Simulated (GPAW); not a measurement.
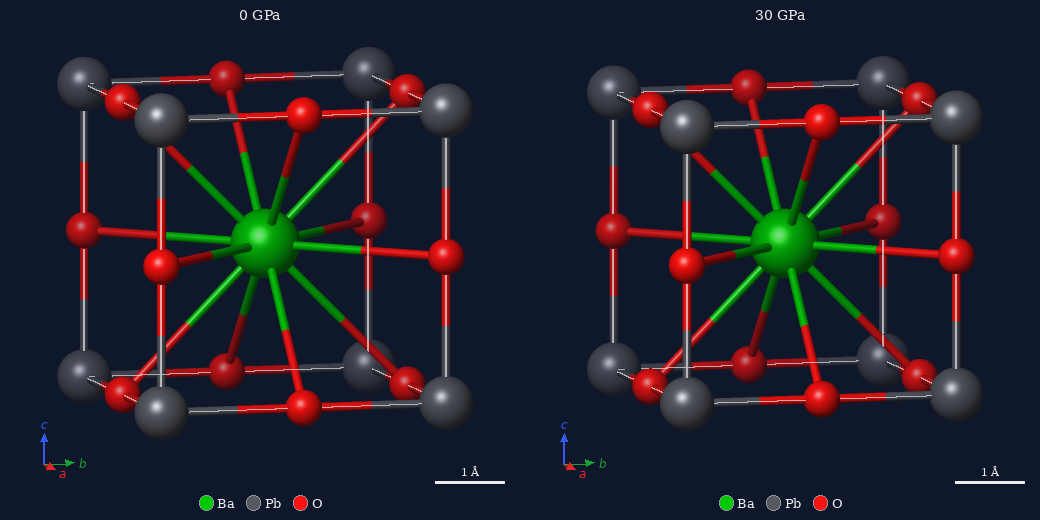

BaPbO3, cubic perovskite, space group Pm-3m (No. 221), relaxed (cell and atoms) under a series of hydrostatic pressures; the conventional cell is drawn at the lowest and the highest, to one scale (sticks follow a distance rule). The start was a structure listed in the Materials Project. It needn't be the stable form of this composition.

Alike in all runs: GPAW 26.7.0; functional PBEsol; potentials PAW data sets generated in the run's folder for this functional; cutoff 800 eV; k mesh 5 × 5 × 5 on the run's cell of 5 atoms; occupations fermi-dirac, width 0.05 eV; no spin polarisation; no spin-orbit coupling.

| pressure (GPa) | volume (Å³/atom) | a (Å) |
| --- | --- | --- |
| -0.1 | 15.652 | 4.277 |
| 1.9 | 15.409 | 4.255 |
| 5.0 | ? | ? |
| 9.9 | 14.596 | 4.179 |
| 19.9 | 13.845 | 4.106 |
| 30.0 | 13.263 | 4.048 |

Question: Fit a third-order Birch-Murnaghan equation to the rows given and use it to fill in the volume that is left out.

Answer: The fit gives V0 = 15.64 Å³/atom, B0 = 120 GPa and B0′ = 5.0, which puts the volume at 5.0 GPa at 15.06 Å³/atom. The run gave volume 15.060 Å³/atom; a 4.223 Å.

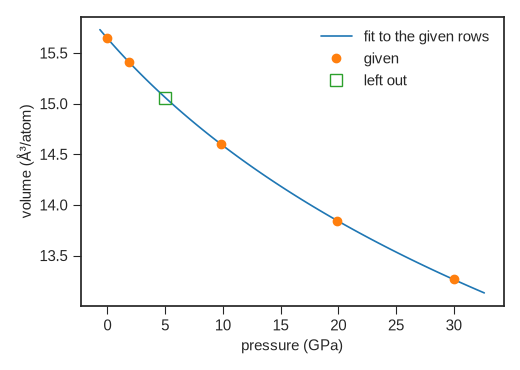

Volume against pressure, with the fit. The structure was kept in its own symmetry, so a change to another phase within this range wouldn't be seen.

Caveat: later steps reuse the first step's grids; spin-orbit coupling is left out, which matters for Pb, in volumes and forces too.

Run times: 6 timed runs behind this (PBEsol cell relaxation; inputs of 5 atoms) needed 1.7 to 2.3 min of wall time each (median 1.9 min), on one thread of Arm Neoverse V2. The hosts were shared with other jobs.
